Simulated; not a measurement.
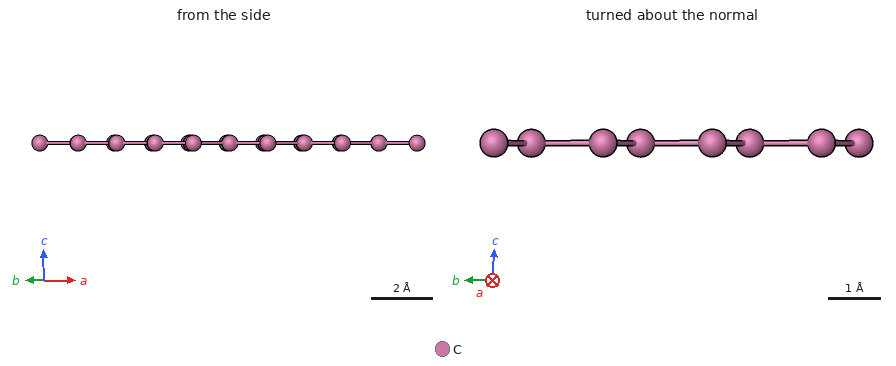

A ball-and-stick picture of a periodic sheet, seen from the side and turned about the normal. The surface normal points up in side views; the vacuum is left out. 4×4 cells are drawn in the plane, with atoms at the edges repeated.

The cell holds 2 C.

How far apart are the outermost atoms along the normal?

Answer. About 0.0 Å from the lowest to the highest atom.

What bonds hold it together?

Answer. C bonds to three C in a trigonal planar arrangement at about 1.4 to 1.5 Å. The contacts within bonding distance build C layers parallel to the surface.

Its origin is a structure listed in the Materials Project. The cell was then strained or its atoms displaced on purpose. An electronic-structure calculation with the program was run on it.

At this level of theory the run's own cell isn't at rest (forces up to 1.5 eV/Å), so its distances can differ from those at equilibrium, the more so the softer the solid.

Timing: the r2SCAN single point behind this (2 atoms in its input) took 6.2 s on 2 threads of Intel Xeon 6975P-C (Granite Rapids), with a peak memory of 0.74 GiB. The host was shared, and the program was a development build.
